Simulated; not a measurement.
## Two runs on Ga₂O₃

System: Ga₂O₃ (C2/m, 10 atoms in the cell).
Method of the first run: DFT, PBE, plane waves, PAW, no spin polarisation.

The structure derives from an entry of the Crystallography Open Database. The geometry comes from this level: r2SCAN. Text and figures count atoms from 1; the logs count them from 0 in places.

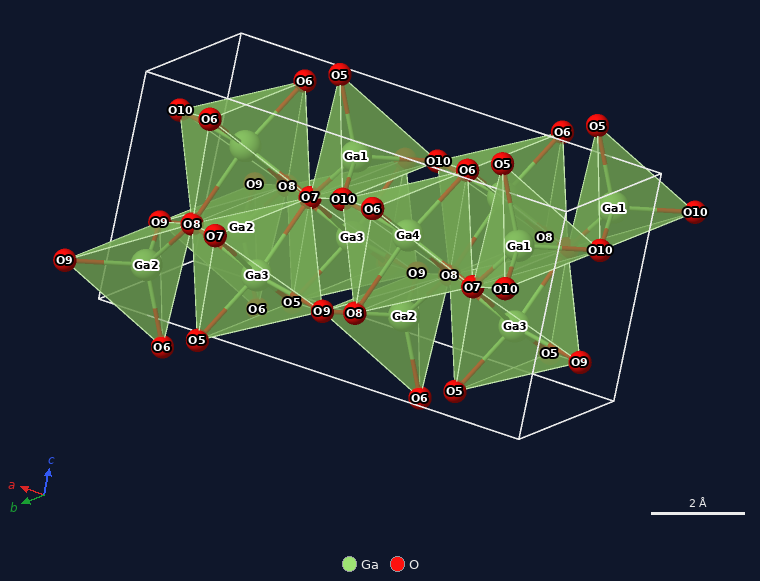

The structure as given in the input (polyhedral view of the cell 2 times as large as that of the calculation, set on its symmetry axes, seen at an oblique angle; polyhedra are completed across the faces of the cell; atoms are numbered from 1 in the order of the input).

**The input, the first run**
```yaml
crystal:
  lattice:
    - [6.1273162739, -1.5195702949, 0.002422625]
    - [6.1273162739, 1.5195702949, 0.002422625]
    - [-1.3883630891, 0.0, 5.6399861787]
  atoms:
    - { symbol: Ga, position: [0.0905077044, 0.0905077044, 0.7947690581] }
    - { symbol: Ga, position: [0.9094922956, 0.9094922956, 0.2052309419] }
    - { symbol: Ga, position: [0.6587425295, 0.6587425295, 0.314441142] }
    - { symbol: Ga, position: [0.3412574705, 0.3412574705, 0.685558858] }
    - { symbol: O, position: [0.1642078127, 0.1642078127, 0.109129489] }
    - { symbol: O, position: [0.8357921873, 0.8357921873, 0.890870511] }
    - { symbol: O, position: [0.1733453342, 0.1733453342, 0.5635363169] }
    - { symbol: O, position: [0.8266546658, 0.8266546658, 0.4364636831] }
    - { symbol: O, position: [0.4962966922, 0.4962966922, 0.2562516311] }
    - { symbol: O, position: [0.5037033078, 0.5037033078, 0.7437483689] }
kpoints:
  mp_grid: { grid: [8, 8, 4] }
  band_path:
    path:
      - [0.0, 0.0, 0.0]
      - [-0.2663044743, 0.2663044743, 0.0]
      - [-0.7336955257, -0.2663044743, 0.0]
      - [-0.5, -0.5, 0.0]
      - [-0.5, -0.5, 0.5]
      - [-0.7419048163, -0.2580951837, 0.5]
      - [-0.2580951837, 0.2580951837, 0.5]
      - [0.0, 0.0, 0.5]
      - [-0.5, 0.0, 0.5]
      - [0.447917, -0.458333, -0.5]
    npoints: 1
hamiltonian:
  xc: pbe
scf:
  occupations: { method: fixed }
  n_extra_bands: 6
output:
  forces: true
  stress: true
  eigenvalues: true
```

Launched with:
```bash
dft run input.yaml --threads 2 --pin off --max-ram 3686MiB --backend cpu --events-out ev --progress --plain --runs-dir out
```

Hardware: 2 threads of Arm Neoverse V1, 24 GiB of memory available, shared host.

**Output, shortened to warnings, some set-up lines, iterations and results (the first run)**
```
Basis set: ecut = 420 eV, 2041 PW (Γ), FFT grids on a1−a2, a2, a3, exchange–correlation on 48×90×80 points (8 copies of the dense FFT grid, shifted against one another)
Symmetry: 4 space group operations
k-points: 78 of 256
Initial density: superposition of atomic densities (neutral atoms: chi_scale 0, normalization atom), corrected by the library's trained network
[...]
SCF iter   1: F=—  HF=-18540.004598 eV  |F-HF|=—  |Δ(HF+E_count)|=         —  Δρ=1.11e-3  dr2=4.11e-4  ethr=1.77e-3  ⟨swp⟩=4.8  Hψ=12392  notcnv=0  defer=305
SCF iter   2: F=—  HF=-18540.005479 eV  |F-HF|=—  |Δ(HF+E_count)|=   8.81e-4  Δρ=5.99e-4  dr2=1.41e-4  ethr=4.67e-7  ⟨swp⟩=2.8  Hψ=8745  notcnv=0  defer=312
SCF iter   3: F=—  HF=-18540.005926 eV  |F-HF|=—  |Δ(HF+E_count)|=   4.47e-4  Δρ=2.32e-4  dr2=3.83e-5  ethr=1.61e-7  ⟨swp⟩=2.0  Hψ=7344  notcnv=0  defer=312
SCF iter   4: F=—  HF=-18540.006022 eV  |F-HF|=—  |Δ(HF+E_count)|=   9.67e-5  Δρ=7.18e-5  dr2=4.67e-6  ethr=4.35e-8  ⟨swp⟩=2.0  Hψ=6966  notcnv=0  defer=201
SCF iter   5: F=—  HF=-18540.006025 eV  |F-HF|=—  |Δ(HF+E_count)|=   2.94e-6  Δρ=3.72e-5  dr2=1.34e-6  ethr=5.31e-9  ⟨swp⟩=2.0  Hψ=7081  notcnv=0  defer=208
SCF iter   6: F=—  HF=-18540.006025 eV  |F-HF|=—  |Δ(HF+E_count)|=   1.51e-7  Δρ=1.22e-5  dr2=1.62e-7  ethr=1.53e-9  ⟨swp⟩=2.0  Hψ=6939  notcnv=0  defer=207
SCF iter   7: F=-18540.006025 eV  HF=-18540.006025 eV  |F-HF|=6.52e-9  |Δ(HF+E_count)|=   9.67e-8  Δρ=4.47e-6  dr2=1.60e-8  ethr=1.14e-10  ⟨swp⟩=10.8  Hψ=17258  notcnv=0
SCF 1 converged in 7 iterations: F = -18540.006025 eV  dr2 = 1.60e-8
NSCF: frozen V_eff on 10 k-points
SCF converged after 7 iterations
Free energy (F): -18540.006025 eV
Harris-Foulkes:  -18540.006025 eV  (|F-HF|=6.52e-9)
Internal energy: -18540.006025 eV  (E = F + TS)
E sigma→0 (E₀):  -18540.006025 eV
Fermi energy:    8.144700 eV
--- Per-component energies (eV) ---
  E_band       = -96.314439
  E_kinetic    = 1521.808412
  E_local      = -9111.680511  (includes V_loc(G=0)·N_el)
  E_nonlocal   = 2021.535342
  E_hartree    = 4093.220913
  E_xc         = -713.079589
  E_vxc        = -791.027296  (∫ρ·V_xc dr)
  E_paw        = -8942.561017  (= ΣΔE_a)
  E_vpaw       = -1923.407674  (= ΣTr[D̂ρ^β])
  E_aug_tail   = 0.014292  (compensation charges beyond the density's cutoff)
  E_ewald      = -7409.263868
  E_smearing   = -0.000000  (= −TS)
  E_closure    = -0.000000  (closes the sum)
  Σ components = -18540.006025   (vs F -18540.006025, Δ=0.00e0)
--- Forces (eV/Å), atoms counted from 1 ---
  atom   1  Ga     0.01121813    -0.00000000     0.00858560
  atom   2  Ga    -0.01121813     0.00000000    -0.00858560
  atom   3  Ga    -0.02919939     0.00000000    -0.00160769
  atom   4  Ga     0.02919939    -0.00000000     0.00160769
  atom   5  O      0.21015503    -0.00000000     0.03220089
  atom   6  O     -0.21015503     0.00000000    -0.03220089
  atom   7  O      0.00844373     0.00000000    -0.05348033
  atom   8  O     -0.00844373    -0.00000000     0.05348033
  atom   9  O      0.07078547    -0.00000000     0.06131944
  atom  10  O     -0.07078547     0.00000000    -0.06131944
  max |Σ_I F_I| component: 6.94e-18 eV/Å
--- Stress (GPa, compression-positive) ---
        8.022022       0.000000       0.212998
        0.000000       8.835812      -0.000000
        0.212995      -0.000000       7.979932
  P = ⅓ Tr σ = 8.2793 GPa (82.793 kbar)
```

The input of the second run differs as follows (lines with − go, lines with + come):
```diff
-  xc: pbe
+  xc: r2scan
```

What does this change do to the results?

The total energies belong to different methods, so their difference says nothing on which is more stable or more accurate. The gap on the mesh goes from 2.38 to 3.03 eV. The pressure goes from 8.28 to 0.01 GPa. The largest force goes from 0.213 to 0.002 eV/Å. The functional changes from PBE to r2SCAN. The SCF takes 8 iterations against 7. The default cutoff goes from 420 to 500 eV with the change. The plane waves at Γ go from 2041 to 2667. On the same kind of shared host the second run took about 2.7 times as long.

**Output, shortened to warnings, some set-up lines, iterations and results (the second run)**
```
Basis set: ecut = 500 eV, 2667 PW (Γ), FFT grids on a1−a2, a2, a3, exchange–correlation on 96×192×180 points (64 copies of the dense FFT grid, shifted against one another)
Symmetry: 4 space group operations
k-points: 78 of 256
Initial density: superposition of atomic densities (neutral atoms: chi_scale 0, normalization atom), corrected by the library's trained network
[...]
SCF iter   1: F=—  HF=-18577.676911 eV  |F-HF|=—  |Δ(HF+E_count)|=         —  Δρ=1.36e-2  dr2=8.60e-2  dr2_τ=3.98e-1  ethr=1.77e-3  ⟨swp⟩=4.8  Hψ=12437  notcnv=0  defer=306
SCF iter   2: F=—  HF=-18577.843097 eV  |F-HF|=—  |Δ(HF+E_count)|=   1.66e-1  Δρ=6.76e-3  dr2=2.64e-2  dr2_τ=9.99e-4  ethr=9.77e-5  ⟨swp⟩=3.0  Hψ=8348  notcnv=0  defer=312
SCF iter   3: F=—  HF=-18577.842597 eV  |F-HF|=—  |Δ(HF+E_count)|=   5.00e-4  Δρ=3.49e-3  dr2=4.38e-3  dr2_τ=5.01e-4  ethr=3.00e-5  ⟨swp⟩=3.0  Hψ=7209  notcnv=0  defer=312
SCF iter   4: F=—  HF=-18577.842166 eV  |F-HF|=—  |Δ(HF+E_count)|=   4.31e-4  Δρ=5.10e-4  dr2=1.84e-4  dr2_τ=5.54e-5  ethr=4.98e-6  ⟨swp⟩=2.0  Hψ=6888  notcnv=0  defer=312
SCF iter   5: F=—  HF=-18577.842235 eV  |F-HF|=—  |Δ(HF+E_count)|=   6.93e-5  Δρ=1.60e-4  dr2=1.50e-5  dr2_τ=1.89e-6  ethr=2.09e-7  ⟨swp⟩=2.0  Hψ=5545  notcnv=0  defer=222
SCF iter   6: F=—  HF=-18577.842251 eV  |F-HF|=—  |Δ(HF+E_count)|=   1.62e-5  Δρ=4.85e-5  dr2=1.88e-6  dr2_τ=2.47e-7  ethr=1.71e-8  ⟨swp⟩=2.0  Hψ=7206  notcnv=0  defer=136
SCF iter   7: F=—  HF=-18577.842251 eV  |F-HF|=—  |Δ(HF+E_count)|=   5.94e-7  Δρ=1.36e-5  dr2=1.75e-7  dr2_τ=1.16e-8  ethr=2.14e-9  ⟨swp⟩=2.0  Hψ=7142  notcnv=0  defer=136
SCF iter   8: F=-18577.842251 eV  HF=-18577.842251 eV  |F-HF|=1.46e-8  |Δ(HF+E_count)|=   1.31e-7  Δρ=5.09e-6  dr2=2.71e-8  dr2_τ=1.92e-9  ethr=1.14e-10  ⟨swp⟩=11.4  Hψ=17944 …
SCF 1 converged in 8 iterations: F = -18577.842251 eV  dr2 = 2.71e-8
NSCF: frozen V_eff on 10 k-points
SCF converged after 8 iterations
Free energy (F): -18577.842251 eV
Harris-Foulkes:  -18577.842251 eV  (|F-HF|=1.46e-8)
Internal energy: -18577.842251 eV  (E = F + TS)
E sigma→0 (E₀):  -18577.842251 eV
Fermi energy:    7.688994 eV
--- Per-component energies (eV) ---
  E_band       = -158.458257
  E_kinetic    = 1524.543134
  E_local      = -9128.836378  (includes V_loc(G=0)·N_el)
  E_nonlocal   = 2029.602458
  E_hartree    = 4109.964355
  E_xc         = -683.891632
  E_vxc        = -863.121989  (∫ρ·V_xc dr)
  E_paw        = -9017.162363  (= ΣΔE_a)
  E_vpaw       = -1992.304169  (= ΣTr[D̂ρ^β])
  E_aug_tail   = 0.005969  (compensation charges beyond the density's cutoff)
  E_vtau       = 51.718656  (kinetic-family band-sum trace: ∫τ·v_τ [+ j·A + Jᵃ·Aᵃ] dr)
  E_ewald      = -7409.263868
  E_core_change = -2.803925  (= ΣΔE_core)
  E_smearing   = -0.000000  (= −TS)
  E_closure    = -0.000000  (closes the sum)
  Σ components = -18577.842251   (vs F -18577.842251, Δ=0.00e0)
--- Forces (eV/Å), atoms counted from 1 ---
  atom   1  Ga    -0.00031358     0.00000000    -0.00047340
  atom   2  Ga     0.00031358    -0.00000000     0.00047340
  atom   3  Ga    -0.00109720     0.00000000     0.00104265
  atom   4  Ga     0.00109720    -0.00000000    -0.00104265
  atom   5  O      0.00087319    -0.00000000     0.00104112
  atom   6  O     -0.00087319     0.00000000    -0.00104112
  atom   7  O      0.00011731     0.00000000    -0.00145122
  atom   8  O     -0.00011731    -0.00000000     0.00145122
  atom   9  O      0.00030685     0.00000000    -0.00011305
  atom  10  O     -0.00030685    -0.00000000     0.00011305
  max |Σ_I F_I| component: 3.25e-19 eV/Å
--- Stress (GPa, compression-positive) ---
        0.019077       0.000000       0.002108
        0.000000       0.008941      -0.000000
        0.002113      -0.000000       0.009824
  P = ⅓ Tr σ = 0.0126 GPa (0.126 kbar)
```

**The two runs side by side**

```csv
quantity,the first run,the second run
outcome,converged,converged
free energy per atom (eV),−1854.0006,−1857.7842
gap on the mesh (eV),2.38,3.03
pressure (GPa),8.28,0.01
largest force (eV/Å),0.213,0.002
SCF iterations,7,8
irreducible k-points,78,78
plane waves at Γ,2041,2667
wall time (shared host),15 s,42 s
```

For the first run: The cell is under a pressure of 8.3 GPa at this level, so it is not at its volume of zero pressure.
